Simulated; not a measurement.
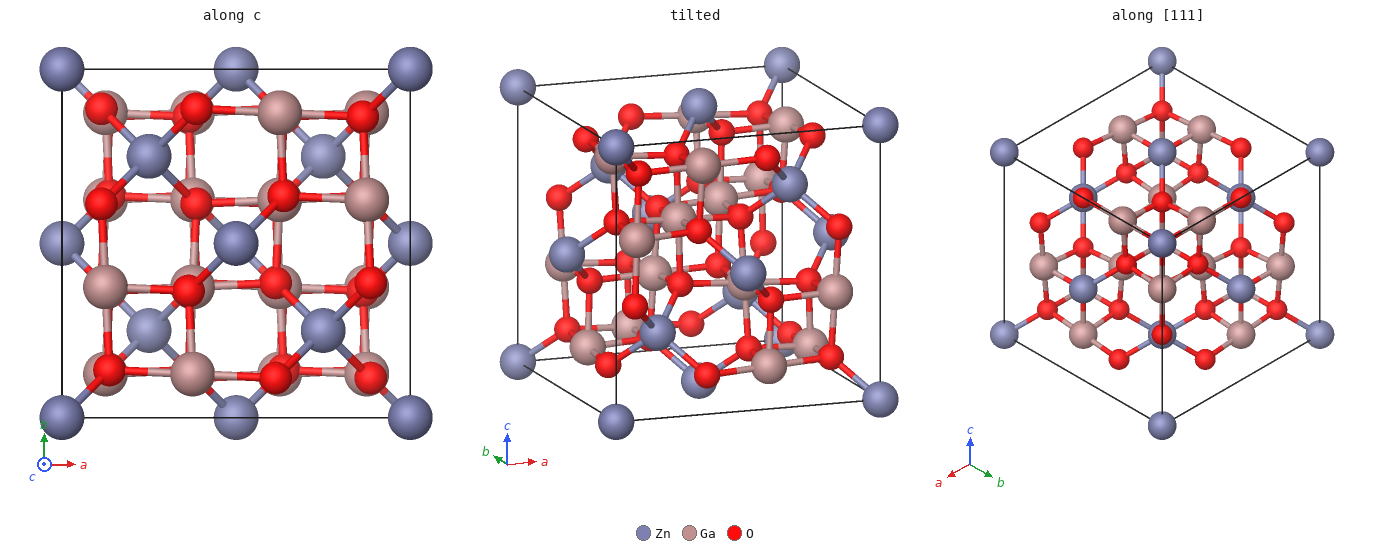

A ball-and-stick rendering, viewed along the c axis, slightly off an axis and along [111]. One conventional unit cell is framed, with atoms on its boundary repeated.

Unit-cell dimensions: a = 8.34 Å, b = 8.34 Å, c = 8.34 Å, α = 90.00°, β = 90.00°, γ = 90.00°.

Sticks mark Ga–O up to 2.44 Å, O–Zn up to 2.44 Å (cut-off distances).

The composition is ZnGa2O4.

### State the lattice type.

Face-centred cubic.

### Determine the space group.

Fd-3m (No. 227), with Zn on 8a, Ga on 16d and O on 32e.

### What are the neighbours of Zn?

Each Zn has four O in a tetrahedral arrangement at about 2.0 Å.

The model was built from a structure listed in the Materials Project. Earlier steps of the study may have refined or changed the cell and positions. An electronic-structure calculation with the program was run on it.

At this level of theory the cell isn't at rest (compressed, at 7 GPa), so its distances can differ from those at equilibrium, the more so the softer the solid.

Timing: the PBE single point behind this (14 atoms in its input) took 0.92 s of wall time on 8 threads of Arm Neoverse V2, with a peak memory of 0.71 GiB. The host was shared, so the time is rough. The program was a development build.
